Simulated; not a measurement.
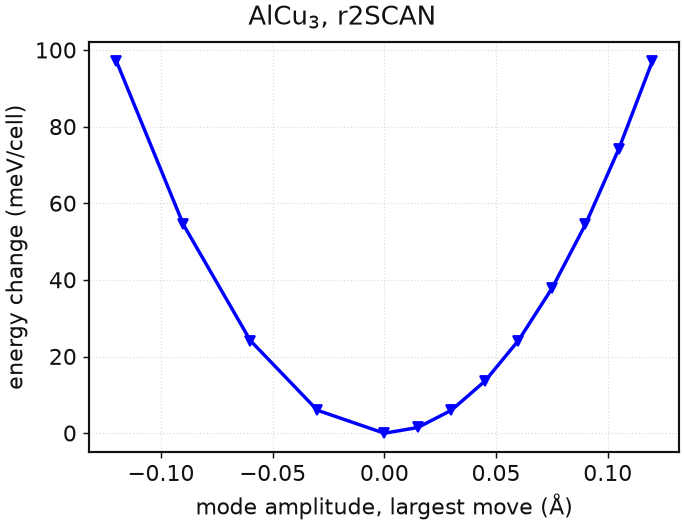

Plotted: energy change against mode amplitude for AlCu₃, space group Pm-3m (No. 221).

Structure:
```
CELL_PARAMETERS angstrom
3.64182 0.00000 0.00000
0.00000 3.64182 0.00000
0.00000 0.00000 3.64182
ATOMIC_POSITIONS crystal
Al 0.00000 0.00000 0.00000
Cu 0.50000 0.50000 0.00000
Cu 0.50000 0.00000 0.50000
Cu 0.00000 0.50000 0.50000
```

Displacement pattern for amplitude 1 (x, y, z for each atom, in the order of the cell):
```tsv
atom	x	y	z
Al1	0.63	0.00	0.00
Cu2	0.37	0.00	0.00
Cu3	0.37	0.00	0.00
Cu4	-1.00	0.00	0.00
```

Computed with an electronic-structure code: a normal mode of the cell frozen into a crystal at growing amplitude, by plane-wave density functional theory with PAW datasets, free energies less that of the undisturbed cell, pressure positive in compression; scalar-relativistic. Level: r2SCAN, no spin polarisation.

```csv
setting,value
wave cutoff,500 eV
k mesh,14×14×14
occupations,Gaussian
smearing width,0.15 eV
k shift,"(0, 0, 0) (mesh steps)"
start,relaxed
```

The points at mode amplitude −0.09, −0.03, 0.06 and 0.12 follow from computed ones by symmetry.

From this curve and the settings, what does the calculation give for the force along the mode and pressure at the same points?

The force along the mode falls from 1.63 eV/Å at mode amplitude −0.120 Å to −1.63 eV/Å at 0.120 Å, and changes sign near 0.000 Å. The pressure goes from 1.187 GPa at mode amplitude −0.120 Å to 1.187 GPa at 0.120 Å, not monotonically, with a low of 0.037 GPa at 0.000 Å.

| mode amplitude, largest move (Å) | force along the mode (eV/Å) | pressure (GPa) |
| --- | --- | --- |
| −0.120 | 1.63 | 1.187 |
| −0.090 | 1.22 | 0.683 |
| −0.060 | 0.81 | 0.324 |
| −0.030 | 0.40 | 0.109 |
| 0.000 | 0.00 | 0.037 |
| 0.015 | −0.20 | 0.055 |
| 0.030 | −0.40 | 0.109 |
| 0.045 | −0.60 | 0.199 |
| 0.060 | −0.81 | 0.324 |
| 0.075 | −1.01 | 0.485 |
| 0.090 | −1.22 | 0.683 |
| 0.105 | −1.42 | 0.917 |
| 0.120 | −1.63 | 1.187 |

Cost: 9 of the runs behind this (r2SCAN single point; inputs of 4 atoms) took 26 to 57 s of wall time each (median 42 s), on 1 to 2 threads of Arm Neoverse V2 or virtual AMD Turin (Zen 5). Launch command of the longest: `dft run input.yaml --threads 2 --pin off --max-ram 5120MiB --backend cpu --events-out ev --progress --plain --runs-dir out`. The hosts were shared with other jobs. The program was a development build.
